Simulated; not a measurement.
System: SnO₂.

The calculation's input:

```
crystal:
  lattice:
    - [4.8277932898, 0.0, 0.0]
    - [0.0, 4.8278069739, 0.0]
    - [0.0, 0.0, 3.2379014683]
  atoms:
    - { symbol: Sn, position: [0.4960558874, 0.4949176847, 0.5] }
    - { symbol: Sn, position: [0.003950731, -0.0050874579, 0.0] }
    - { symbol: O, position: [0.3154241816, 0.3009004076, 0.0] }
    - { symbol: O, position: [0.8469116806, 0.2368286308, 0.5] }
    - { symbol: O, position: [0.1845512645, 0.8008799312, 0.5] }
    - { symbol: O, position: [0.6530637655, 0.7368491072, 0.0] }
basis:
  ecutwfc: 520.0
kpoints:
  mp_grid: { grid: [6, 6, 8] }
hamiltonian:
  xc: pbe
  pseudopotentials: { kind: paw, paw: { folder: soft_1 } }
scf:
  occupations: { method: gaussian, width: 0.05 }
output:
  forces: true
  stress: true
  eigenvalues: true
  write_density: true
  write_potential: true
  elf: true
  volumetric_format: npy
```

Launched as:

```sh
dft run input.yaml --threads 2 --pin off --max-ram 4096MiB --backend cpu --events-out ev --progress --plain --runs-dir out
```

Below, planes, directions and counts refer to the conventional cell (a = 3.24 Å, b = 4.83 Å, c = 4.83 Å, α = 90.00°, β = 90.00°, γ = 90.00°).

Space group Pmn2₁ (the run itself found Pm); a point of a scan over the structure, not its minimum; a cell that goes back to a database of computed crystals (as listed there, or changed since), not necessarily the ambient phase; not relaxed (largest force 0.8 eV/Å); PAW files of the earlier set (soft_1).

All numbers below come from DFT PBE, scalar-relativistic, plane waves, PAW.

Predict the valence pseudo-density and electron localisation function between the atoms.

Sn–O (2.06 Å): ρ is about 0.64 e/Å³ halfway; the ELF peaks at about 0.80 in the valence shell of O, 0.6 Å from its nucleus, and is about 0.25 at the midpoint: no localised pair shows between them.
Sn–O (2.11 Å): ρ is about 0.57 e/Å³ halfway; the ELF peaks at about 0.80 in the valence shell of O, 0.6 Å from its nucleus, and is about 0.25 at the midpoint; no localised pair shows between them.

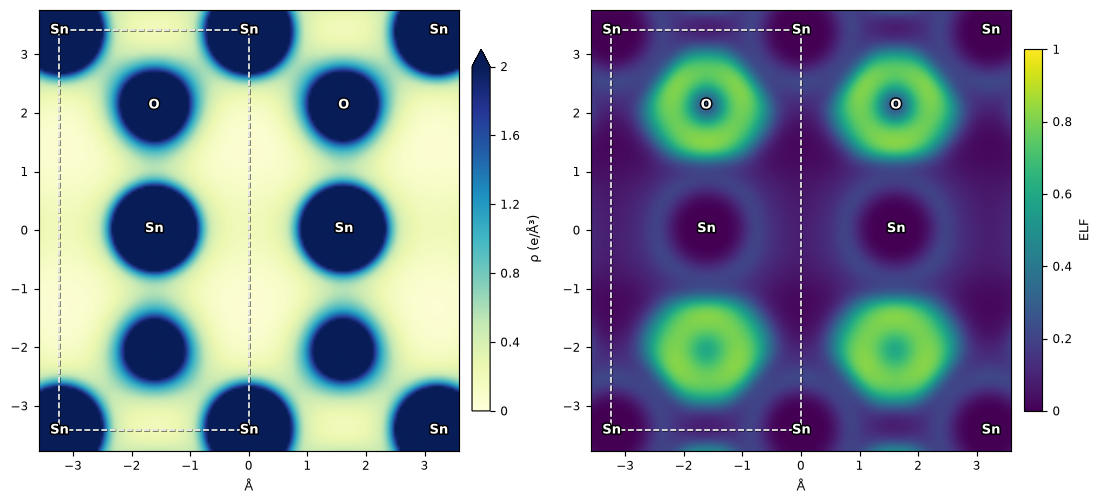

Computed valence pseudo-density and electron localisation function on the (011̄) plane of the conventional cell, in this order. Atoms just off the plane (O, 0.3 Å away) can leave unmarked features too.

The density is the valence pseudo-density of a PAW calculation; it isn't the true density close to the nuclei.

The PBE single point behind this (6 atoms in its input) took 40 s on 2 threads of Arm Neoverse N1, with a peak memory of 0.49 GiB. The host was shared, and the program was a development build.
